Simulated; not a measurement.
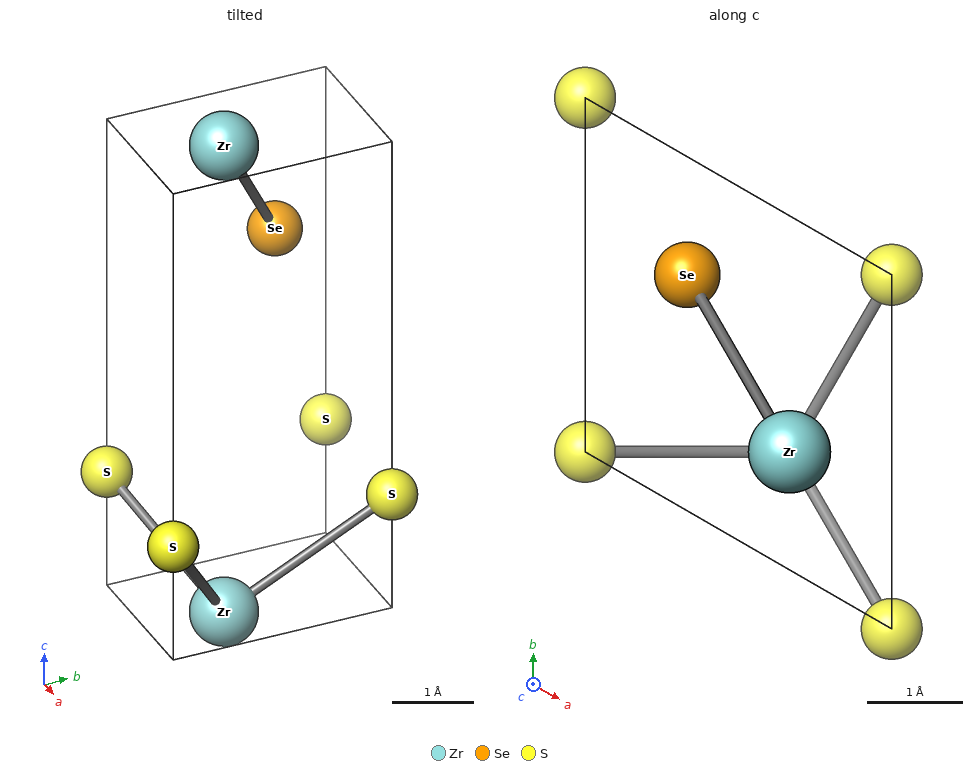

We look at a ball-and-stick model of the crystal slightly off an axis and along the c axis. The wireframe shows the conventional unit cell.

ZrSeS, space group P3m1 (No. 156), a = 3.731 Å, b = 3.731 Å, c = 6.027 Å, α = 90.00°, β = 90.00°, γ = 120.00°. The structure was taken from a structure listed in the Materials Project. Earlier steps of the study may have refined or changed the cell and positions. A calculation with the program used it as input.

This one geometry was computed with an electronic-structure code (DFT, plane waves, PAW) at three levels of theory: PBE, r2SCAN and HSE06.

> How does the band gap change with the level of theory?

PBE: a gap of 0.61 eV, indirect; r2SCAN: a gap of 0.93 eV, indirect; HSE06: a gap of 1.31 eV, indirect.

> Collect the results in a table.

| level | cutoff (eV) | k-mesh of the run's cell | gap (eV) | pressure (GPa) |
| --- | --- | --- | --- | --- |
| PBE | 420 | 12×12×4 | 0.61 | 1.4 |
| r2SCAN | 500 | 12×12×4 | 0.93 | 0.9 |
| HSE06 | 420 | 6×6×4 | 1.31 | 0.2 |

Gaps are taken on the k-mesh, the band path or extra points of each run.

Wall-clock times with 3 atoms in the input: PBE single point, 1.4 s; r2SCAN single point, 2.8 s; HSE06 single point, 40 s. They ran on 4 threads of AMD EPYC 9R45 (Zen 5). The times give a sense of scale, and aren't a controlled comparison. The hosts were shared, and the program was a development build.
